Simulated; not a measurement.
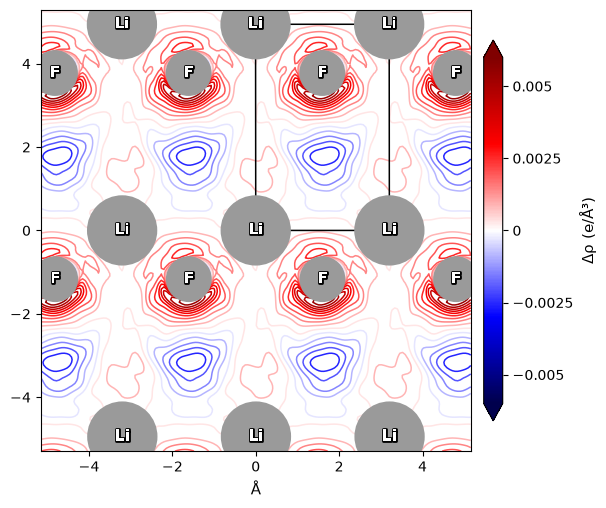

LiFeF$_{3}$: difference of two self-consistent densities at the same geometry, ρ(PBEsol+U) − ρ(PBEsol), on the (010) plane of the conventional cell. Grey discs cover the cores, where the PAW densities can't be compared. Cores are masked to 0.8 Å (Li), 0.9 Å (Fe) and 0.6 Å (F).

Space group P2_1/m; spin-polarised. Effective Hubbard U: 5.3 eV on Fe d. The cell comes from a database of computed structures, not from a measurement.

Both runs: unnamed code, scalar-relativistic, plane waves and PAW, same cutoff, k-points and PAW files (made with PBE).

> How does the change of level move the electrons?

Against PBEsol, and outside the masked cores, the largest gain lies at the edge of the masked core of Fe, and the largest loss lies at the edge of the masked core of Fe. Bader charges are Li +0.91, Fe +1.49 and F −0.80 e with PBEsol and Li +0.91, Fe +1.55 and F −0.82 e with PBEsol+U. At this volume the pressure is −4 GPa with PBEsol and −2 GPa with PBEsol+U. The gap on the mesh is 0.10 eV with PBEsol and 3.55 eV with PBEsol+U. The integrated |spin density| goes from 8.0 to 8.0 μB in the cell of the calculation.

Time and hardware: of two timed runs behind this (inputs of 10 atoms), the shorter took 3 min of wall time and the longer 28 min, on 2 threads of Arm Neoverse N1. Launch command: `dft run input.yaml --threads 2 --pin off --max-ram 4096MiB --backend cpu --events-out ev --progress --plain --runs-dir out`. The hosts were shared, and the program was a development build.
